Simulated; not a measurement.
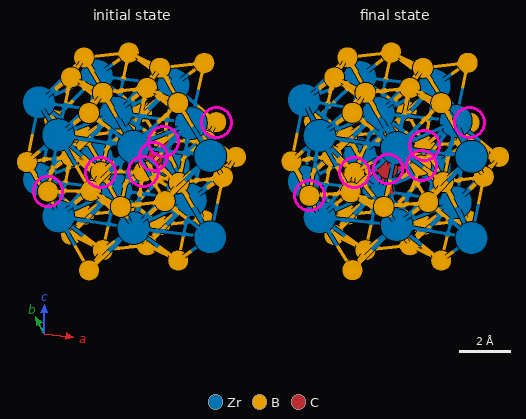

The two relaxed end points of a path for a defect cell of composition Zr8B16C (25 atoms in the cell). Style: ball-and-stick. Shown: the atoms within 5.0 Å of the middle of the path, from a free direction. The atoms that move most are ringed. Bonds to atoms that aren't drawn are left out.

All numbers below come from DFT PBE, scalar-relativistic, plane waves, PAW.

Settings: plane-wave cutoff 420 eV; k-point mesh 4 × 4 × 3; Gaussian smearing 0.1 eV; 5 movable images; climbing image.

Start:
```xyz
25
Lattice="6.3420 0.0000 0.0000 -3.1710 -5.4923 0.0000 0.0000 0.0000 -7.0845" Properties=species:S:1:pos:R:3 pbc="T T T"
Zr    4.7565   -2.6911   -3.4825
Zr    4.7565   -2.6911   -0.0598
Zr    1.5856   -2.8010   -3.4825
Zr    1.5856   -2.8011   -0.0596
Zr    0.0249    0.0000   -3.5769
Zr    0.0248    0.0000   -7.0501
Zr   -0.0249   -5.4923   -3.5771
Zr   -0.0249   -5.4923   -7.0500
B     4.7569   -0.9005   -1.7711
B     4.7564   -0.9130   -5.3133
B     1.5855   -0.9152   -1.7711
B     1.5854   -1.3729   -5.3132
B     3.1816   -3.6689   -1.7711
B     3.1304   -3.5867   -5.3133
B    -0.0104   -3.6689   -1.7711
B     0.0410   -3.5864   -5.3133
B     0.0106   -1.8235   -1.7711
B    -0.0405   -1.9059   -5.3133
B     3.1607   -1.8233   -1.7711
B     3.2120   -1.9058   -5.3133
B    -1.5855   -4.5771   -1.7711
B    -1.5854   -4.1191   -5.3132
B     1.5857   -4.5918   -1.7711
B     1.5859   -4.5795   -5.3133
C    -1.5854   -5.4921   -5.3138
```

End:
```
Zr B C
1.0
     6.34196    0.00000    0.00000
    -3.17098   -5.49230    0.00000
     0.00000    0.00000   -7.08445
Zr B C
8 16 1
Direct
  0.00000 0.50393 0.50492
  0.99999 0.50393 0.99514
  0.48998 0.49498 0.49156
  0.48997 0.49498 0.00844
  0.00000 0.99607 0.50489
  0.00000 0.99609 0.99516
  0.50999 0.00498 0.49157
  0.51001 0.00499 0.00841
  0.83604 0.16799 0.25000
  0.83381 0.16685 0.75000
  0.33201 0.16434 0.25000
  0.34701 0.17990 0.74999
  0.83337 0.66668 0.25000
  0.74998 0.62498 0.74998
  0.33198 0.66762 0.25000
  0.34699 0.66702 0.74999
  0.16396 0.33191 0.25000
  0.16623 0.33312 0.75000
  0.66802 0.33564 0.25000
  0.65299 0.32004 0.74999
  0.16663 0.83332 0.25000
  0.24996 0.87499 0.74998
  0.66800 0.83232 0.25000
  0.65304 0.83292 0.75000
  0.99997 0.74997 0.75006
```

Predict the minimum-energy path and its barrier.

Answer. The barrier is about 1.09 eV in both directions, with image 3 at the top; the ends have the same energy. The C atom travels furthest, 1.59 Å from end to end, along [−1 −1 0], on a path that bends up to 0.17 Å away from the straight line. At the highest image its nearest neighbour (B) is 1.37 Å away, against 1.37 Å at the start, and the surrounding atoms stand up to 0.52 Å off the mean of their end positions. Breaking: B–C (1.37 → 2.51 Å). Forming: B–C (2.51 → 1.37 Å). The band converged in 14 iterations. The largest component of the band force went from 210 to 0.015 eV/Å. The climbing image converged on the top of the path. Its curvatures weren't checked.

Energies of the converged images:

| image | path (Å) | E (eV) |
| --- | --- | --- |
| 0 | 0.00 | 0.000 |
| 1 | 0.43 | 0.400 |
| 2 | 0.87 | 0.973 |
| 3 | 1.30 | 1.089 |
| 4 | 1.75 | 0.985 |
| 5 | 2.19 | 0.415 |
| 6 | 2.64 | 0.000 |

The geometry at the top of the path:

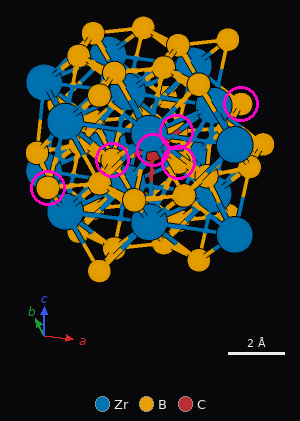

Limits of the set-up: the periodic images lie only 6.3 Å apart, so the values are limited by the cell's size.

Run time: the PBE path search behind this (25 atoms in its input) needed 29 min on 4 threads of Arm Neoverse V2, with a peak memory of 3 GiB. The command was `dft run input.yaml --threads 4 --pin off --max-ram 8192MiB --backend cpu --events-out ev --progress --plain --runs-dir out`. The host was shared with other jobs. The program was a development build.
